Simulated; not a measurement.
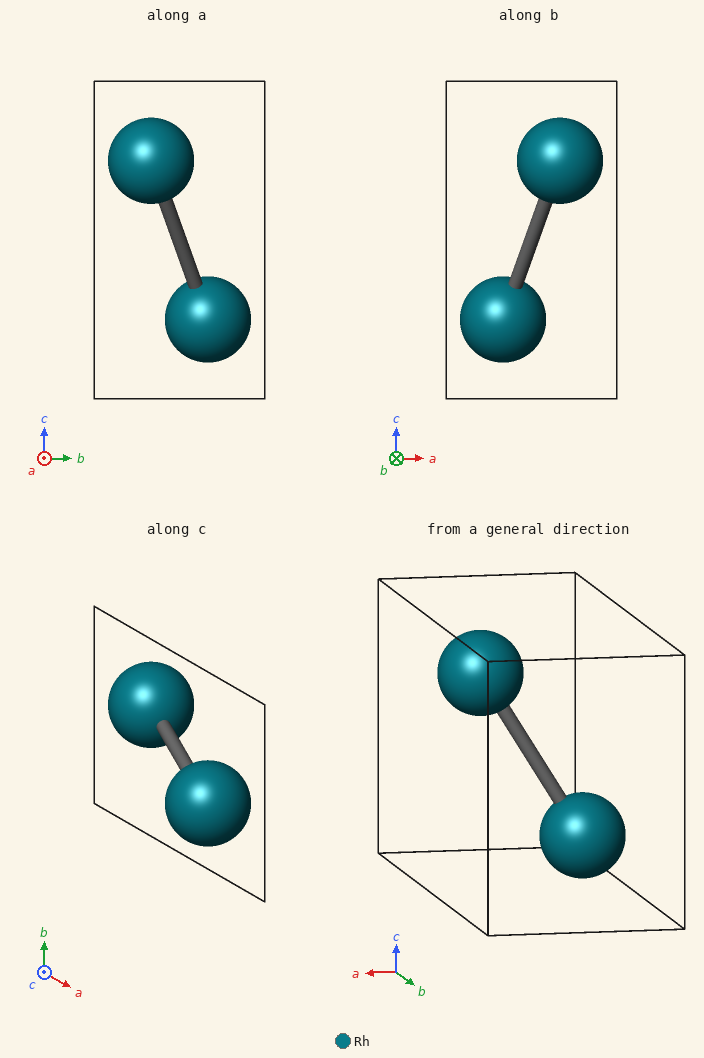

View along the a axis, along the b axis, along the c axis and from a general direction, drawn as a ball-and-stick model. The conventional unit cell is outlined; an atom on or near a face, edge or corner is repeated at each equivalent position.

Edges and angles: a = 2.691 Å, b = 2.691 Å, c = 4.333 Å, α = 90.00°, β = 90.00°, γ = 120.00°.

Pairs joined by sticks: Rh–Rh up to 2.99 Å (cut-off distances).

**How many atoms belong to the cell?**

2 (rhodium), counting shared atoms by their share.

**Identify the space group.**

P6_3/mmc (No. 194), with Rh on 2c.

**To which structure type does it belong?**

Hexagonal close-packed (Mg type).

**Is the bonded network molecular, chain-like, layered or three-dimensional?**

The bonds build a three-dimensional framework.

The structure was taken from a structure listed in the Materials Project. Earlier steps of the study may have refined or changed the cell and positions. The program was used for an electronic-structure calculation on it.

The LDA phonon run behind this took 39 s of wall time on one thread of Intel Xeon 6975P-C (Granite Rapids), with a peak memory of 1.2 GiB. The host was shared, so the time is rough. The program was a development build.
